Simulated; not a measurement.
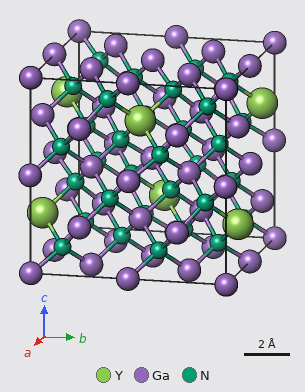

Starting structure of a defect cell of composition YGa7N8 (cell charge +1). A ball-and-stick model of the conventional cell (4 times the calculation's cell), seen slightly off an axis. Lengths and directions refer to the drawn axes.

Case: Y on a Ga site (a), charge +1, atoms relaxed at the host's cell.

Method: DFT PBE, scalar-relativistic, plane waves, PAW.

Input file:
```yaml
crystal:
  lattice:
    - [0.0, 4.5484769843, -4.5484769843]
    - [4.5484769843, 4.5484769843, 0.0]
    - [4.5484769843, 0.0, -4.5484769843]
  atoms:
    - { symbol: "Y", position: [0.0, 0.0, 0.5], spin: 0.2 }
    - { symbol: Ga, position: [0.0017107504, 0.4982892496, 0.5017107504] }
    - { symbol: Ga, position: [0.4982892496, 0.0017107504, 0.5017107504] }
    - { symbol: Ga, position: [0.4982892496, 0.4982892496, 0.5017107504] }
    - { symbol: Ga, position: [0.0017107504, 0.0017107504, 0.9982892496] }
    - { symbol: Ga, position: [0.0017107504, 0.4982892496, 0.9982892496] }
    - { symbol: Ga, position: [0.4982892496, 0.0017107504, 0.9982892496] }
    - { symbol: Ga, position: [0.5, 0.5, 1.0] }
    - { symbol: "N", position: [0.1347189891, 0.1347189891, 0.0958430327], spin: 0.2 }
    - { symbol: "N", position: [0.1243966789, 0.625201107, 0.125201107] }
    - { symbol: "N", position: [0.625201107, 0.1243966789, 0.125201107] }
    - { symbol: "N", position: [0.625201107, 0.625201107, 0.125201107] }
    - { symbol: "N", position: [0.1347189891, 0.1347189891, 0.6347189891], spin: 0.2 }
    - { symbol: "N", position: [0.1347189891, 0.5958430327, 0.6347189891], spin: 0.2 }
    - { symbol: "N", position: [0.5958430327, 0.1347189891, 0.6347189891], spin: 0.2 }
    - { symbol: "N", position: [0.625201107, 0.625201107, 0.6243966789] }
  host:
    lattice:
      - [0.0, 2.2742384922, 2.2742384922]
      - [2.2742384922, 0.0, 2.2742384922]
      - [2.2742384922, 2.2742384922, 0.0]
    atoms:
      - { symbol: Ga, position: [0.0, 0.0, 0.0] }
      - { symbol: "N", position: [0.75, 0.75, 0.75] }
total_charge: 1
basis:
  ecutwfc: 420
  xc_grid: 2
kpoints:
  mp_grid: { grid: [4, 4, 4], shift: [0.0, 0.0, 0.0] }
hamiltonian:
  xc: pbe
scf:
  occupations: { method: gaussian, width: 0.01 }
output:
  forces: true
  stress: false
  eigenvalues: true
  populations: true
  charged_corrections:
    defect_position: [0.0, 0.0, 0.5]
    epsilon: [[10.9988, 0.0, 0.0], [0.0, 10.9988, 0.0], [0.0, 0.0, 10.9988]]
  write_density: true
  write_potential: true
  elf: true
  volumetric_format: npy
magnetization:
  spin_polarized: true
relax:
  adjacent_minimum: "off"
  f_tol: 0.025
  max_steps: 45
```

Launched with:
```bash
dft run input.yaml --threads 4 --pin off --max-ram 8192MiB --backend cpu --events-out ev --progress --plain --runs-dir out
```

### What does the optimiser find from here?

The largest moves, 0.025 Å, are those of Ga2, Ga3, Ga4, Ga5, Ga6 and Ga7. Ga4 goes along +b. Largest moves by element: Ga 0.025 Å, N 0.020 Å. Y stays in place. The lattice vectors keep their values. Some distances before and after: Y1–N13 2.123 → 2.143 Å, Ga2–N10 1.978 → 1.964 Å, Ga2–N13 1.914 → 1.925 Å, Ga8–N10 1.973 → 1.968 Å. Among the angles between lasting bonds that change: N14–Ga4–N15 101.6° → 99.3°. After 2 accepted moves (3 points after the start) the energy has fallen by 50.5 meV per cell of the calculation. The largest force component goes from 0.4 to 0.0094 eV/Å. The line search rejected the trial step at point 2 of the run, counted from 0. The run took 46 s on 4 threads of Arm Neoverse V1, on a shared host, peak memory 0.8 GiB.

Step by step:

| step | E − E(0), meV/atom | largest force component, eV/Å | note |
| --- | --- | --- | --- |
| 0 | 0.00 | 0.3965 |  |
| 1 | -2.38 | 0.2840 |  |
| 2 | -2.09 | 0.3474 | rejected |
| 3 | -3.16 | 0.0094 |  |

Limits of the set-up: the periodic images lie only 6.4 Å apart, so the values are limited by the cell's size; the cell is charged, on a uniform background, and energies carry no finite-size correction.
